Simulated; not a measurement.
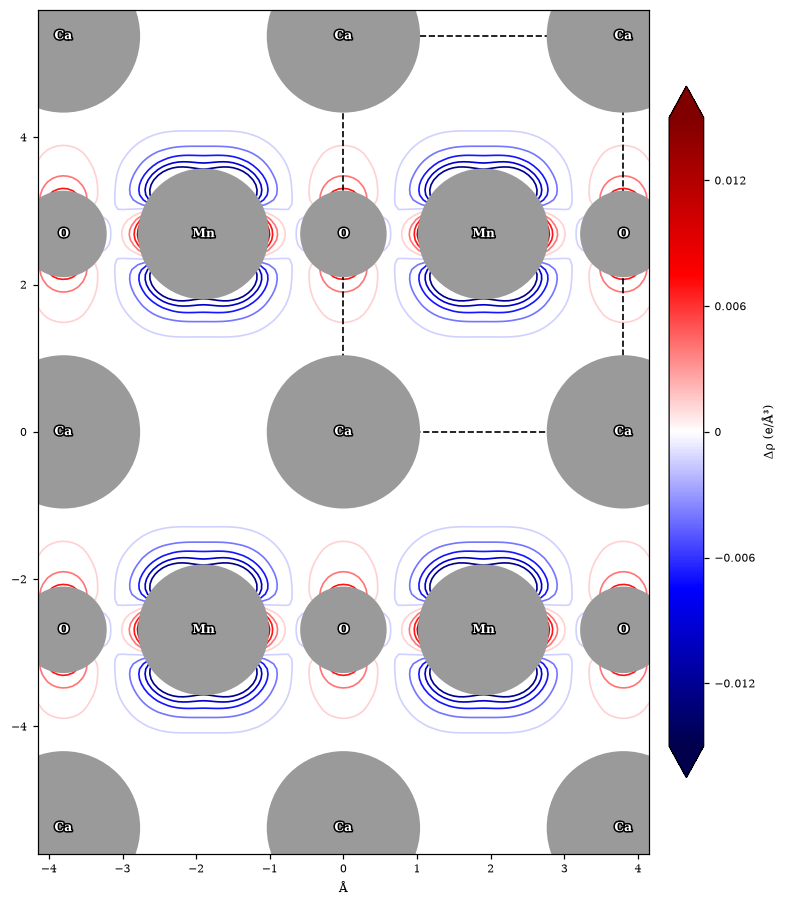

CaMnO$_{3}$: difference of two self-consistent densities at the same geometry, ρ(PBE+U) − ρ(PBE), on the (011̄) plane of the conventional cell. Grey discs cover the cores, where the PAW densities can't be compared. Cores are masked to 1.0 Å (Ca), 0.9 Å (Mn) and 0.6 Å (O).

Space group Pm-3m; spin-polarised. Effective Hubbard U: 3.9 eV on Mn d. The cell comes from a database of computed structures, not from a measurement.

Both runs: unnamed code, scalar-relativistic, plane waves and PAW, same cutoff, k-points and PAW files (made with PBE).

```xyz
5
Lattice="3.8017 0.0000 0.0000 0.0000 3.8017 0.0000 0.0000 0.0000 3.8017" Properties=species:S:1:pos:R:3 pbc="T T T"
Ca    1.9009    1.9009    1.9009
Mn    0.0000    0.0000    0.0000
O     1.9009    0.0000    0.0000
O     0.0000    1.9009    0.0000
O     0.0000    0.0000    1.9009
```

> How does the change of level move the electrons?

Against PBE, and outside the masked cores, the largest gain lies at the edge of the masked cores of Mn and O, and the largest loss lies at the edge of the masked core of Mn.
Bader charges are Ca +1.60, Mn +1.88 and O −1.16 e with PBE and Ca +1.60, Mn +1.94 and O −1.18 e with PBE+U.
At this volume the pressure is −5 GPa with PBE and −1 GPa with PBE+U.
The integrated |spin density| goes from 3.1 to 3.6 μB in the cell of the calculation, and part of the map comes from this change.

Run times: 23 s (PBE+U) and 21 s (base cell), on 2 threads of Arm Neoverse V1 (shared host).
